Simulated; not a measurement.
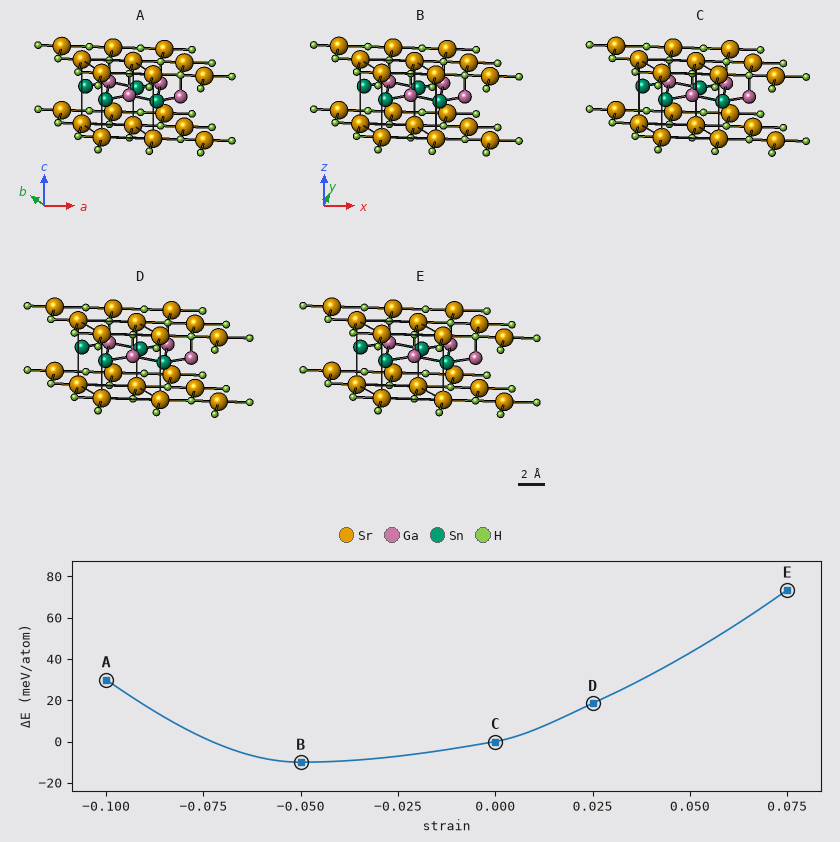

A crystal of SrGaSnH (P3m1): the cell is strained along x alone, with the atoms kept at their fractional coordinates. x, y and z are the Cartesian axes of the input. The lettered frames are marked on the plot. A ball-and-stick model of the cell of the calculation, repeated 2 × 2 × 1 with one cell outlined, seen slightly off an axis.

The calculation used an electronic-structure code, DFT LDA, scalar-relativistic, plane waves, PAW. (plane-wave cutoff 420 eV; k-point mesh 12 × 12 × 8; occupations gaussian; smearing width 0.03 eV; no spin polarisation). Energies (free energies at the smearing named) are counted from the cell as listed in its source, which wasn't relaxed.

**What does the scan show?**

Of the computed points the lowest is at the strain −0.05, −10.0 meV/atom. The unrelaxed reference is under a pressure of −3.9 GPa, which tilts the curve. The distortion takes the space group from P3m1 to Cm. At the strain −0.10 the cell of the drawing goes a 4.483 → 4.035 Å, b 4.483 → 4.375 Å, γ 120.0° → 117.5°. The band gap on the mesh, 0.25 eV in the reference, closes at −0.10, 0.075.

The computed points:

| strain | ΔE (meV/atom) |
| --- | --- |
| −0.100 | 30.0 |
| −0.050 | −10.0 |
| 0.000 | 0.0 |
| 0.025 | 18.4 |
| 0.075 | 73.4 |

Run times: 5 of the runs behind this (LDA single point; inputs of 4 atoms) took 43 s to 1.9 min of wall time each (median 98 s), on one thread of Arm Neoverse V1. Launch command: `dft run input.yaml --threads 1 --pin off --max-ram 2560MiB --backend cpu --events-out ev --progress --plain --runs-dir out`. The hosts were shared with other jobs. The program was a development build.
